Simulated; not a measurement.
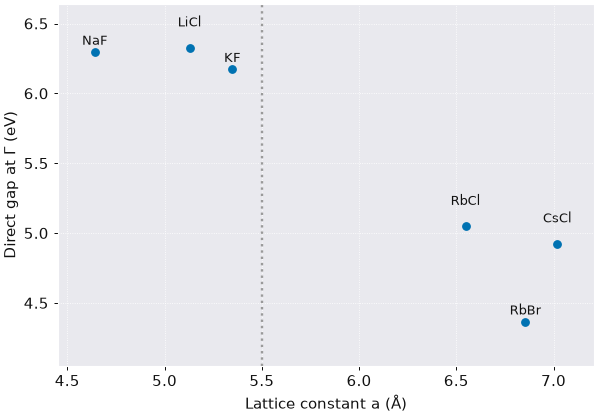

Direct gap at Γ, for seven rocksalt crystals against the lattice constant, each in its database cell. All by the program with PBE, without spin-orbit coupling, no moments; potentials: built-in PAW (NaF, LiCl, LiBr and RbBr); built-in PAW set (KF, RbCl and CsCl).

| compound | a (Å) | k mesh | Γ (eV) |
| --- | --- | --- | --- |
| NaF | 4.640 | 10×10×10 | 6.29 |
| LiCl | 5.130 | 9×9×9 | 6.33 |
| KF | 5.347 | 8×8×8 | 6.17 |
| RbCl | 6.548 | 6×6×6 | 5.05 |
| RbBr | 6.854 | 7×7×7 | 4.36 |
| CsCl | 7.020 | 6×6×6 | 4.92 |

LiBr (a = 5.501 Å, dotted line) is left out. Estimate its value at Γ.

Answer. A straight line through the other values at Γ gives 5.86 eV. The run gives 4.94 eV at Γ, so the line misses by 0.92 eV: a straight line in the lattice constant doesn't capture this level.

Does the value at Γ follow the lattice constant?

Answer. Loosely: it tends to fall by about 0.7 eV per Å (correlation −0.85). More than one element changes from compound to compound, so size isn't the only cause. The lowest value is 4.36 eV (RbBr) and the highest 6.33 eV (LiCl).

LDA, GGA and most meta-GGA functionals understate gaps. Spin-orbit coupling is left out, which matters for Cs and Br. The usual form of CsCl is CsCl-type. The cells aren't all at rest for this functional, so they lie at different pressures.

Time and hardware: 7 timed runs behind this (inputs of 2 atoms) took 1.3 to 61 s of wall time each (median 5.3 s), on 1 to 2 threads of various Arm Neoverse and Intel Xeon processors (where recorded). Some hosts were shared with other jobs. The program was a development build.
